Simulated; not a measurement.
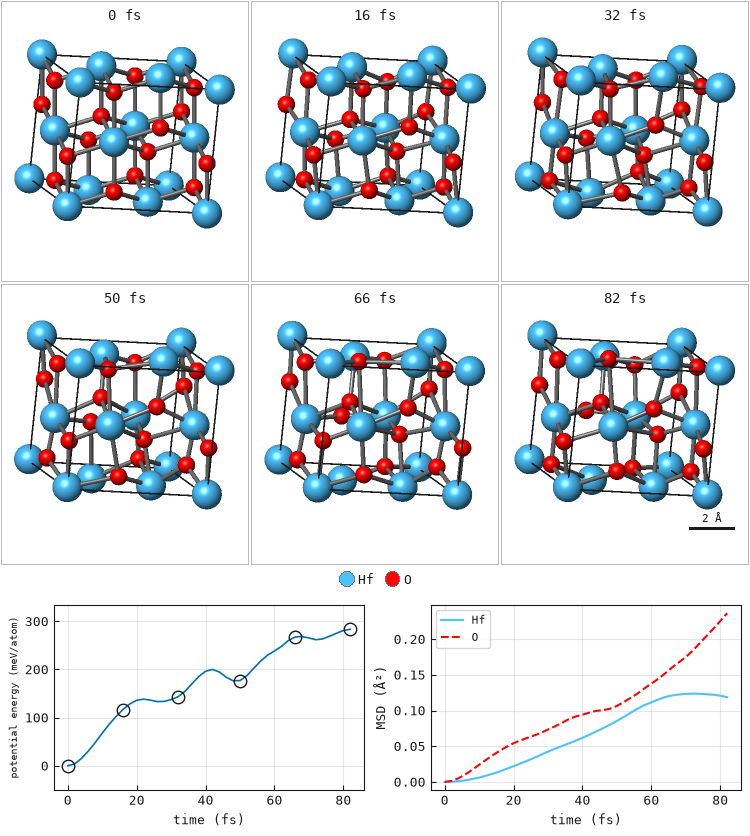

A Born-Oppenheimer molecular dynamics run of an 18-atom cell of HfO2 (set up in Fm-3m), 82 fs long. Frames and the history of the run. A ball-and-stick model of the reduced simulation cell, seen slightly off an axis. Bonds to atoms that aren't drawn are left out. Lengths and directions refer to the drawn axes.

All numbers below come from an electronic-structure code, DFT PBE, scalar-relativistic, plane waves, PAW. Run with plane-wave cutoff 420 eV; k-point mesh 2 × 2 × 2; Fermi-Dirac smearing 0.224 eV; volume 1.1 times that of the reference cell; Langevin thermostat (NVT); set temperature 2600 K; time step 2 fs; friction 0.02 per fs.

> Describe the run.

In the second half of the run the atoms are, in the root-mean-square, this far from where they began (common drift taken out): O 0.39 Å, Hf 0.33 Å. The run lasts only 82 fs, too short to tell vibration from diffusion. Over the second half the temperature averages 2326 K (spread ±274 K). The potential energy still changes at the end, so equilibrium isn't shown. The potential energy in the second half lies on average 236 meV per atom above the first frame. The mean pressure there is −0.6 GPa. The run was cut off by its time limit after 41 steps.

The PBE dynamics run behind this (18 atoms in its input) was stopped at its time limit after 2.6 min of wall time on 4 threads of Arm Neoverse V2. Command: `dft run input.yaml --threads 4 --pin off --max-ram 5120MiB --backend cpu --events-out ev --progress --plain --runs-dir out`. The host was shared with other jobs. The program was a development build.
